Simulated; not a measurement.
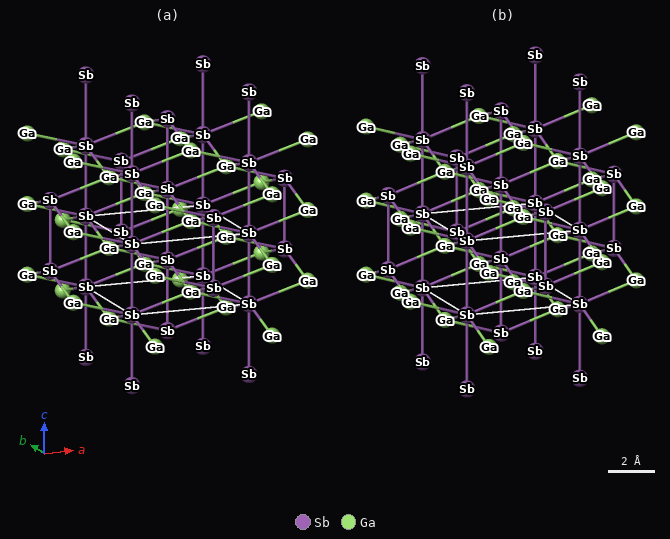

The structure of crystalline GaSb (set up in I-4m2) before (left) and after (right) a relaxation, at one scale.

Style: ball-and-stick. Shown: the conventional cell (2 times the calculation's cell), repeated 1 × 1 × 2 with one cell outlined, slightly off an axis. Lengths and directions refer to the drawn axes.

The run lets cell and atoms move.

Computed with Kohn-Sham DFT of a periodic cell, PBE0, built-in PAW.

The input:
```yaml
crystal:
  lattice:
    - [-2.753434, 2.753434, 1.590707]
    - [2.753434, -2.753434, 1.590707]
    - [2.753434, 2.753434, -1.590707]
  atoms:
    - { symbol: Sb, position: [0.0, 0.0, 0.0] }
    - { symbol: Ga, position: [0.75, 0.25, 0.5] }
hamiltonian:
  xc: pbe0
  pseudopotentials: { kind: paw }
kpoints:
  mp_grid: { grid: [5, 5, 5] }
scf:
  occupations: { method: fermi_dirac, width: 0.05 }
output:
  forces: true
  stress: true
  eigenvalues: true
relax:
  f_tol: 0.01
  max_steps: 40
  cell: { stress_tol: 0.05 }
```

What changed between the two?

No atom moves by more than 0.005 Å relative to the cell. Cell: a = b 5.507 → 5.303 Å (−3.7 %), c 3.181 → 3.336 Å (+4.9 %). Volume −2.7 %. Some distances before and after: Sb–Sb 3.181 → 3.336 Å, Ga–Sb 2.866 → 2.780 Å. Among the angles between lasting bonds that change: Ga–Sb–Ga 147.8° → 145.1°, Sb–Ga–Sb 147.8° → 145.1°. The space group stays I-4m2 (No. 119). The energy falls by 23.4 meV per atom in 8 accepted moves (10 points after the start). All forces vanish by symmetry, so only the cell relaxes. The pressure goes from −1.89 to 0.01 GPa. The line search rejected the trial step at point 7 of the run, counted from 0. At 1 point the geometry stayed and the basis and grid were re-selected for the new cell (energy shift of 0.3 meV per atom at most each time).

The PBE0 cell relaxation behind this (2 atoms in its input) took 2 min (wall time) on one NVIDIA H100 GPU, with 2 threads of AMD EPYC 7R13 (Zen 3). The host was shared, and the program was a development build.
